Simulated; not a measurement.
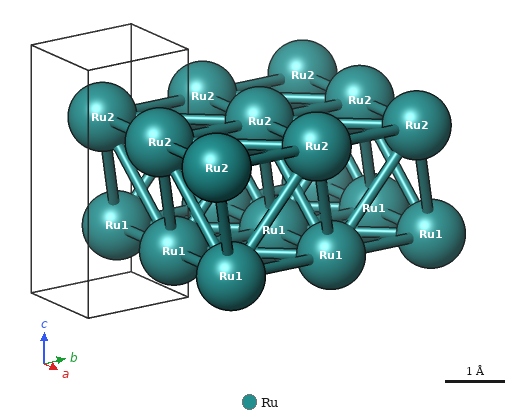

This is a symmetric starting cell of Ru. The picture is a ball-and-stick view of the cell of the calculation, repeated 3 × 3 × 1 with one cell outlined, seen slightly off an axis.

Computed with DFT PBE, scalar-relativistic, plane waves, PAW. Set-up: plane-wave cutoff 420 eV; k-point mesh 18 × 18 × 10; occupations gaussian; smearing width 0.1 eV; no spin polarisation.

Change: The cell is strained by −0.3 % along c and +5.7 % across it (volume +11.3 %), the atoms keeping their fractional coordinates. No relaxation follows. The starting cell wasn't computed here and needn't be at equilibrium, so the pressure needn't be due to the change alone.

> What does the calculation give for the changed structure?

The pressure is −21.7 GPa (not all of it need come from the change, since the unchanged cell can be under pressure at this level too). The principal stresses (compression positive) are −11.2 GPa along c and −26.9 GPa across it. All forces vanish by symmetry. Near-neighbour distances before and after: Ru–Ru 2.706 → 2.859 Å, Ru–Ru 2.650 → 2.698 Å. The space group stays P6_3/mmc (No. 194).

Drawn alike, the variant:

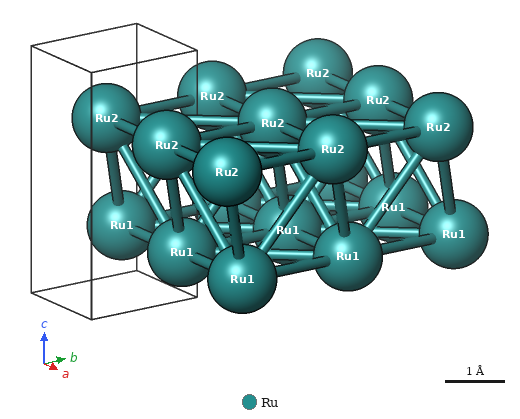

Cost: the PBE single point behind this (2 atoms in its input) took 6.4 s on one thread (processor not recorded). The program was a development build.
